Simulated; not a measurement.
LaB$_{2}$Rh$_{3}$: several calculations on one system

## 1. Relaxation

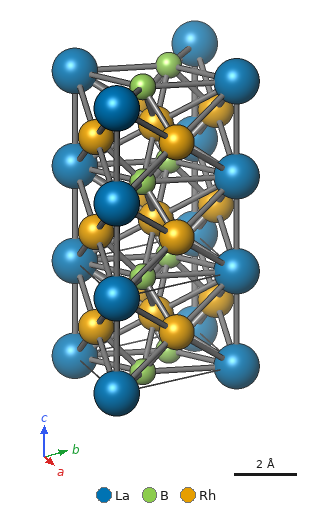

Starting structure of a crystal of LaB2Rh3 (built on the LaB2Rh3-type type). A ball-and-stick model of the cell of the calculation, repeated 1 × 1 × 3 with one cell outlined, seen slightly off an axis.

All numbers below come from DFT r2SCAN, scalar-relativistic, plane waves, PAW.

The input:
```yaml
crystal:
  lattice:
    - [5.4814545641, 0.0, 0.0]
    - [-2.7407272821, 4.7470789022, 0.0]
    - [0.0, 0.0, 3.1870143683]
  atoms:
    - { symbol: La, position: [0.0, 0.0, 0.0] }
    - { symbol: B, position: [0.3333333333, 0.6666666667, 0.0] }
    - { symbol: B, position: [0.6666666667, 0.3333333333, 0.0] }
    - { symbol: Rh, position: [0.5, 0.0, 0.5] }
    - { symbol: Rh, position: [0.5, 0.5, 0.5] }
    - { symbol: Rh, position: [0.0, 0.5, 0.5] }
basis:
  ecutwfc: 500
  ecutrho_ratio: 4
kpoints:
  mp_grid: { grid: [6, 6, 10] }
hamiltonian:
  xc: r2scan
scf:
  occupations: { method: gaussian, width: 0.05 }
output:
  forces: true
  stress: true
  eigenvalues: true
relax:
  f_tol: 0.02
  max_steps: 40
  cell: { stress_tol: 0.2, fix: [volume] }
```

Run as
```bash
dft run input.yaml --threads 4 --pin off --max-ram 7168MiB --backend cpu --events-out ev --progress --plain --runs-dir out
```

### Where does the relaxation end?

Over 1 accepted move (2 points after the start) the energy falls by 1.6 meV per cell of the calculation. All forces vanish by symmetry, so only the cell relaxes. Pressure: −2.55 GPa at the start and −2.66 GPa at the end. The SCF was repeated once at an unchanged geometry on a basis and grid sized afresh for the cell, which shifted the energy by less than 0.05 meV per cell of the calculation at most. The atoms keep their places relative to the cell (all moves are under 0.005 Å). The drawn cell changes at constant volume: a = b 5.481 → 5.497 Å (+0.3 %), c 3.187 → 3.169 Å (−0.6 %). Near-neighbour distances that change, for instance: La1–La1 3.187 → 3.169 Å, La1–B2 3.165 → 3.174 Å, Rh4–Rh5 2.741 → 2.749 Å. The space group stays P6/mmm (No. 191). Cost: 19 s on 4 threads of Arm Neoverse V1, on a shared host, peak memory 0.73 GiB.

Step by step:

| step | E − E(0), meV/atom | pressure, GPa | note |
| --- | --- | --- | --- |
| 0 | 0.00 | -2.55 |  |
| 1 | -0.26 | -2.66 |  |
| 2 | -0.27 | -2.66 | same geometry, new basis |

## 2. Relaxation

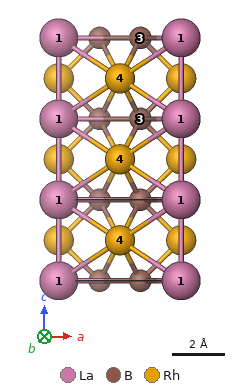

Crystalline LaB₂Rh₃ (built on the LaB2Rh3-type type) (coarse preliminary run), before the relaxation. The picture is a ball-and-stick view of the cell of the calculation, repeated 1 × 1 × 3 with one cell outlined, seen along the b axis.

All numbers below come from DFT PBE, scalar-relativistic, plane waves, PAW.

Input
```yaml
crystal:
  lattice:
    - [5.5012172585, 0.0, 0.0]
    - [-2.7506086293, 4.7641938976, 0.0]
    - [0.0, 0.0, 3.1514352926]
  atoms:
    - { symbol: La, position: [0.0, 0.0, 0.0] }
    - { symbol: B, position: [0.3333333333, 0.6666666667, 0.0] }
    - { symbol: B, position: [0.6666666667, 0.3333333333, 0.0] }
    - { symbol: Rh, position: [0.5, 0.0, 0.5] }
    - { symbol: Rh, position: [0.5, 0.5, 0.5] }
    - { symbol: Rh, position: [0.0, 0.5, 0.5] }
basis:
  ecutwfc: 420
  ecutrho_ratio: 4
kpoints:
  mp_grid: { grid: [4, 4, 6] }
hamiltonian:
  xc: pbe
scf:
  occupations: { method: gaussian, width: 0.05 }
output:
  forces: true
  stress: true
  eigenvalues: true
relax:
  f_tol: 0.03
  max_steps: 60
  cell: { stress_tol: 0.3 }
```

Launched with:
```bash
dft run input.yaml --threads 4 --pin off --max-ram 7168MiB --backend cpu --events-out ev --progress --plain --runs-dir out
```

What does the optimiser find from here?

The atoms keep their places relative to the cell (all moves are under 0.005 Å). Cell: a = b 5.501 → 5.481 Å (−0.4 %), c 3.151 → 3.187 Å (+1.1 %). Volume +0.4 %. Among the contacts that change: La1–La1 3.151 → 3.187 Å, La1–B2 3.176 → 3.165 Å, Rh4–Rh5 2.751 → 2.741 Å, B2–Rh4 2.237 → 2.246 Å. The space group stays P6/mmm (No. 191). Over 3 accepted moves (4 points after the start) the energy falls by 1.3 meV per atom. All forces vanish by symmetry, so only the cell relaxes. Pressure: 0.61 GPa at the start and −0.01 GPa at the end. The SCF was repeated once at an unchanged geometry on a basis and grid sized afresh for the cell, which shifted the energy by less than 0.05 meV per atom at most.

The end point in the same view:

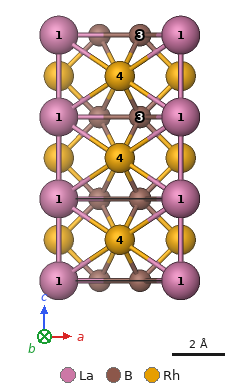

## 3. Distortion

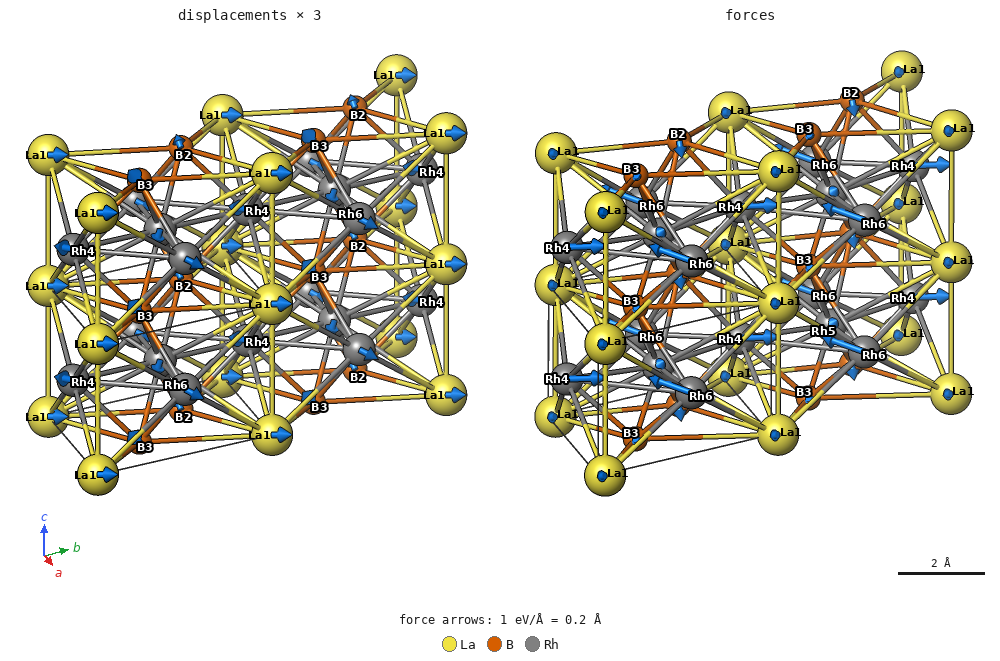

Left: a crystal of LaB2Rh3 (built on the LaB2Rh3-type type), with blue arrows for the displacements applied to it (without the part that the change of the cell carries along). Right: the displaced structure with the computed forces. Besides, the cell is strained by +1.2 % roughly along [2 0 −1], +0.6 % roughly along [1 1 3], −0.6 % along [2 3 −1] (volume +1.2 %). The picture is a ball-and-stick view of the cell of the calculation, repeated 1 × 2 × 2 with one cell outlined, seen slightly off an axis.

All numbers below come from DFT r2SCAN, scalar-relativistic, plane waves, PAW. Settings: plane-wave cutoff 500 eV; k-point mesh 6 × 6 × 10; occupations gaussian; smearing width 0.05 eV; no spin polarisation.

Q: Describe the distortion and the response.

A: Atoms are displaced by up to 0.21 Å (root mean square over those that move 0.18 Å) relative to the cell: B3 0.20 Å roughly along [1 −2 3], La1 0.18 Å roughly along [1 1 0], Rh4 0.21 Å roughly along [−2 −1 0]. No relaxation follows. Energy change: +222 meV per atom. The pressure goes from 0.0 to 7.3 GPa. The principal stresses (compression positive) are 14.7 GPa along [3 3 −1], 5.6 GPa roughly along c, 1.8 GPa along [3 −2 1]. The largest force is 5.9 eV/Å, on Rh6, roughly along [−2 −2 1]. The forces mostly point back along the displacements (cosine −0.79). Among the bonded contacts that change: Rh–Rh 2.738 → 2.388 to 3.078 Å, B–Rh 2.232 → 1.980 to 2.552 Å, La–Rh 3.159 → 2.880 to 3.454 Å, B–La 3.162 → 2.987 to 3.427 Å. The space group (tolerance 0.01 Å) goes from P6/mmm (No. 191) to P1 (No. 1).
